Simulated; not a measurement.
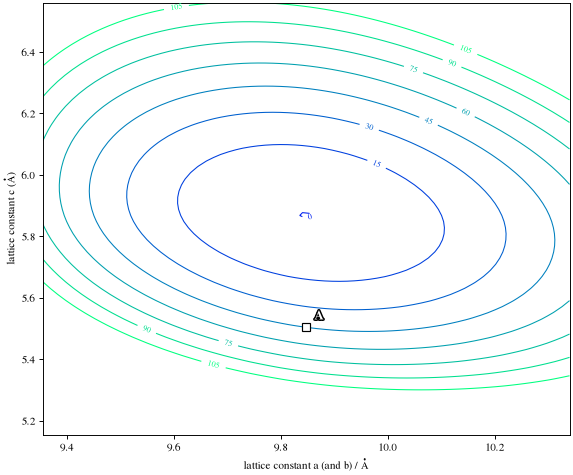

Ge (R-3, No. 148; 8 atoms in the cell). The energy is mapped over the lattice constants a and c of the conventional cell. The first coordinate is: lattice constant a (and b); the second: lattice constant c. Nothing is relaxed (fractional coordinates fixed). The scan uses a 5 × 5 grid. Points are written as (first, second). Energies: meV/atom, counted from the lowest grid point. Computed with DFT PBEsol, scalar-relativistic, plane waves, PAW. Settings: cutoff 420 eV, k-mesh 9×9×9, gaussian smearing 0.15 eV, no spin polarisation.

The picture shows contour lines labelled in meV/atom (none above 105), the point A. Between grid points the surface is interpolated.

### Is A at rest? If not, where is it pushed?

A, at (9.848 Å, 5.507 Å), is not a stationary point. The computed force is 56 meV/atom for each Å towards larger values of lattice constant a (and b) and 270 meV/atom for each Å towards larger values of lattice constant c.

PAW datasets: the set soft_1.

The run behind this (8 atoms in its input) took 9.3 min of wall time on 4 threads of Arm Neoverse V2. Launch command: `dft run input.yaml --threads 4 --pin off --max-ram 8192MiB --backend cpu --events-out ev --progress --plain --runs-dir out`. The host was shared, so the time is rough. The program was a development build.
